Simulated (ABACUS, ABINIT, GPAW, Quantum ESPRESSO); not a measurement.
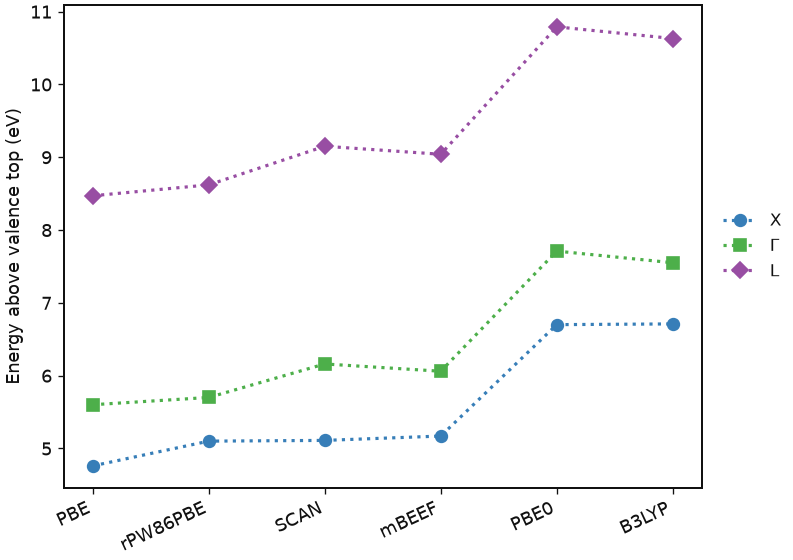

Lowest conduction level at each named k point, counted from the valence-band top at Γ, by several methods on one cell of diamond-type C, space group Fd-3m, 2 atoms in the primitive cell; cubic a = 3.567 Å. All runs are without spin-orbit coupling and carry no moments. The smallest gap lies off these points.

**How do the methods rank at X?**

From low to high: PBE 4.76, rPW86PBE 5.10, SCAN 5.11, mBEEF 5.17, PBE0 6.70, B3LYP 6.71 eV. Too close to rank are rPW86PBE against SCAN (different programs, potentials and cutoffs), SCAN against mBEEF (different programs, potentials and cutoffs) and PBE0 against B3LYP (different potentials).

**Do the methods agree on which of these conduction levels is lowest?**

Yes: all put it at X.

```
  method           program  X (eV)  Γ (eV)  L (eV)
     PBE              GPAW    4.76    5.60    8.47
rPW86PBE            ABACUS    5.10    5.70    8.62
    SCAN  Quantum ESPRESSO    5.11    6.16    9.15
   mBEEF              GPAW    5.17    6.06    9.04
    PBE0            ABINIT    6.70    7.71   10.79
   B3LYP            ABINIT    6.71    7.55   10.63
```

Settings. PBE: GPAW PAW data sets (gpaw-data 1.2.1), 10×10×10 k mesh, 650 eV cutoff, Fermi-Dirac smearing of 0.05 eV (GPAW 26.7.0). rPW86PBE: SG15 ONCV 1.2 PBE, 10×10×10 k mesh, 1116 eV cutoff, Fermi-Dirac smearing of 0.05 eV (ABACUS 3.10.1). SCAN: SG15 PBE 1.2, 10×10×10 k mesh, 1197 eV cutoff, Fermi-Dirac smearing of 0.05 eV (Quantum ESPRESSO 7.5). mBEEF: GPAW PAW data sets (gpaw-data 1.2.1), 10×10×10 k mesh, 800 eV cutoff, Fermi-Dirac smearing of 0.05 eV (GPAW 26.7.0). PBE0: SG15 NC PBE v1.2, 8×8×8 k mesh, 816 eV cutoff, fixed occupations (ABINIT 10.8.3 (patched build)). B3LYP: SPMS NC PBE v1.0, 8×8×8 k mesh, 816 eV cutoff, Fermi-Dirac smearing of 0.05 eV (ABINIT 10.8.3 (patched build)).

These are six of the 53 methods that were run on this cell. Runs that lie over 0.07 eV from the median of the programs for their method weren't drawn. The runs come from different programs and meshes, which adds differences of its own. At ambient pressure diamond is metastable; the stable form of carbon is graphite. rPW86PBE, SCAN, PBE0 and B3LYP: the potentials were made for another functional. LDA, GGA and most meta-GGA functionals understate gaps. mBEEF: the PAW data sets were made with another functional. Over all k points computed the smallest gap is 4.17 eV in PBE (mesh alone), 4.46 eV in rPW86PBE (mesh alone), 4.48 eV in SCAN, 4.50 eV in mBEEF, 6.06 eV in PBE0 (mesh alone) and 6.04 eV in B3LYP (mesh alone).

Wall times with 2 atoms in the input: SCAN band structure in Quantum ESPRESSO, 4.5 min on one thread. The hosts were shared, so the times are rough.
